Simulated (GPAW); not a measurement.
The calculation's input:

```
import numpy as np
from ase import Atoms
from ase.dft.bandgap import bandgap
from ase.io import write
from ase.units import Bohr, GPa
from gpaw import GPAW, PW, setup_paths
from gpaw.elf import elf_from_dft_calculation
from gpaw.spinorbit import soc_eigenstates

setup_paths.insert(0, '.')

atoms = Atoms(['Cd', 'S'],
              cell=[[0.0, 2.753244, 2.753244],
                    [2.753244, 0.0, 2.753244],
                    [2.753244, 2.753244, 0.0]],
              scaled_positions=[[0.0, 0.0, 0.0],
                                [0.5, 0.5, 0.5]],
              pbc=True)

calc = GPAW(mode=PW(600),
            xc='PBEsol',
            kpts={'size': (6, 6, 6), 'gamma': True},
            occupations={'name': 'fermi-dirac', 'width': 0.05},
            nbands=18,
            convergence={'density': 1e-05, 'energy': 1e-05},
            maxiter=150,
            txt='gpaw.txt')
atoms.calc = calc
energy = atoms.get_potential_energy()
forces = atoms.get_forces()
stress = atoms.get_stress()
calc.write('gs.gpw')
write('result.traj', atoms)
print(f'Energy: {energy:.6f} eV')
print('Forces (eV/A):')
print(forces.round(4))
print('Stress (GPa):', (stress / GPa).round(3))
print('Fermi level:', round(calc.get_fermi_level(), 4), 'eV')
print(f'Gap: {bandgap(calc)[0]:.4f} eV, direct: {bandgap(calc, direct=True)[0]:.4f} eV')

# fields on the real-space grid
write('density.cube', atoms, data=calc.get_pseudo_density() * Bohr**3)
write('potential.cube', atoms, data=calc.get_electrostatic_potential())
write('elf.cube', atoms, data=elf_from_dft_calculation(calc).data)

path = atoms.cell.bandpath('GXWKGLUWLK,UX', npoints=100, eps=1e-4)
bs_calc = calc.fixed_density(kpts=path, symmetry='off', nbands=29,
                             convergence={'bands': 'CBM+6.0', 'eigenstates': 1e-6}, txt='bands.txt')
bs = bs_calc.band_structure()
bs.write('bs.json')
print(f'Gap on the path: {bandgap(bs_calc)[0]:.4f} eV')

soc = soc_eigenstates(bs_calc, theta=90, phi=45)
np.savetxt('soc_bands.dat', soc.eigenvalues(), fmt='%.4f')
mesh = soc_eigenstates('gs.gpw', theta=90, phi=45)
np.savetxt('soc_mesh.dat', mesh.eigenvalues(), fmt='%.4f')
print('Fermi level with spin-orbit coupling:', round(mesh.fermi_level, 4), 'eV')
```

Launched as:

```sh
gpaw-setup -f PBEsol Cd S
OMP_NUM_THREADS=1 python run.py
```

Below, planes, directions and counts refer to the conventional cell (a = 5.51 Å, b = 5.51 Å, c = 5.51 Å, α = 90.00°, β = 90.00°, γ = 90.00°).

Space group Fm-3m; a cell that goes back to a database of computed crystals (as listed there, or changed since), not necessarily the ambient phase; computed pressure about −5 GPa in this cell.

All numbers below come from Kohn-Sham DFT of a periodic cell, PBEsol, PAW data sets made by gpaw-setup for the functional (GPAW).

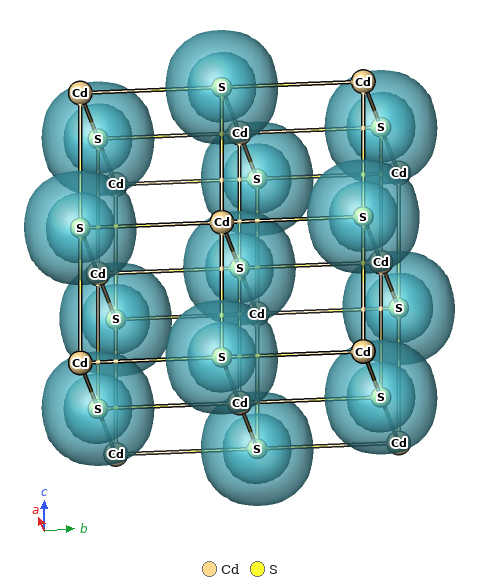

CdS. Isosurface of the electron localisation function at 0.75 (cyan), seen at an oblique angle. Only the valence region is drawn (cores and ρ < 0.01 e/Å³ removed). Sticks mark near contacts.

> Where are the electrons localised?

The surface consists of four regions wrapped around S (the valence shell of each), counted in one cell of 8 atoms. Any copies at cell faces, edges or corners count once.

Values along some short contacts:
Cd–S (2.75 Å): the ELF peaks at about 0.85 in the valence shell of S, 0.9 Å from its nucleus, and drops to about 0.15 between the two atoms.

The PBEsol band structure behind this (2 atoms in its input) took 60 s on one thread of Arm Neoverse V1. The host was shared, so the time is rough.
